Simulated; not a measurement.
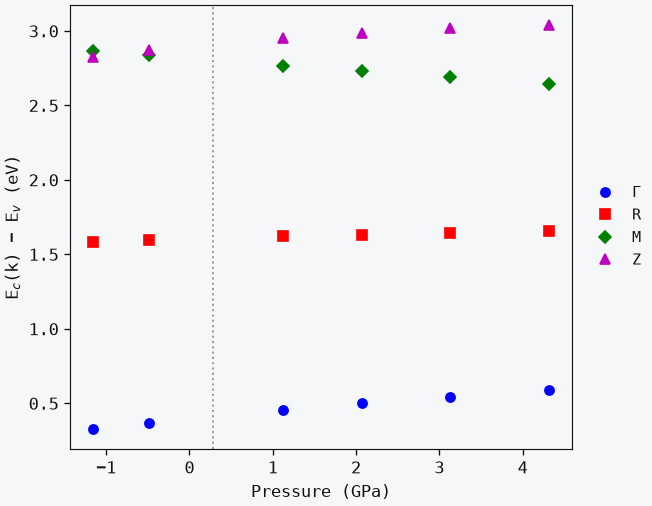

Lowest conduction level at each named k point, counted from the valence-band top at Γ. One run is left out (dotted line).

System: Cd$_{2}$TeSe, space group P-4m2 (No. 115), 4 atoms in the cell. The cell is scaled at fixed shape and fractional positions. At 32.03 Å³/atom, a = 4.500 Å, c = 6.326 Å (tetragonal axes). PBE, built-in PAW, no spin polarisation, no spin-orbit coupling, 6×6×4 k mesh, 420 eV cutoff.

| pressure | Γ (eV) | R (eV) | M (eV) | Z (eV) | volume (Å³/atom) |
| --- | --- | --- | --- | --- | --- |
| −1.2 GPa | 0.33 | 1.58 | 2.87 | 2.83 | 33.95 |
| −0.5 GPa | 0.37 | 1.59 | 2.84 | 2.87 | 33.31 |
| 1.1 GPa | 0.46 | 1.62 | 2.77 | 2.95 | 32.03 |
| 2.1 GPa | 0.50 | 1.63 | 2.73 | 2.99 | 31.38 |
| 3.1 GPa | 0.54 | 1.65 | 2.69 | 3.02 | 30.74 |
| 4.3 GPa | 0.59 | 1.66 | 2.65 | 3.04 | 30.10 |

> Fill in the row for 0.3 GPa.

Fits through the other points give 0.41 eV at Γ (a straight line), 1.60 eV at R (a straight line), 2.81 eV at M (a straight line) and 2.91 eV at Z (a parabola). The run itself gives 0.41, 1.61, 2.80 and 2.91 eV, within 0.01 eV of the estimates.

> What are the pressure coefficients?

Straight lines through the points have slopes of +47 at Γ, +14 at R, −40 at M and +39 at Z (meV per GPa).

> Which of these conduction levels is lowest, and does that change?

The lowest is the one at Γ, over the whole range, so among these points the gap stays direct.

LDA, GGA and most meta-GGA functionals understate gaps. The cell comes from a database of computed structures, and whether it is the stable form of this composition wasn't checked. Spin-orbit coupling is left out, which matters for Te and Se.

Cost: 7 timed runs behind this (PBE single point; inputs of 4 atoms) took 5 to 7.4 s of wall time each (median 5.9 s), on 2 threads of Intel Xeon Platinum 8488C (Sapphire Rapids). Launch command: `dft run input.yaml --threads 2 --pin off --max-ram 5120MiB --backend cpu --events-out ev --progress --plain --runs-dir out`. The hosts were shared with other jobs. The program was a development build.
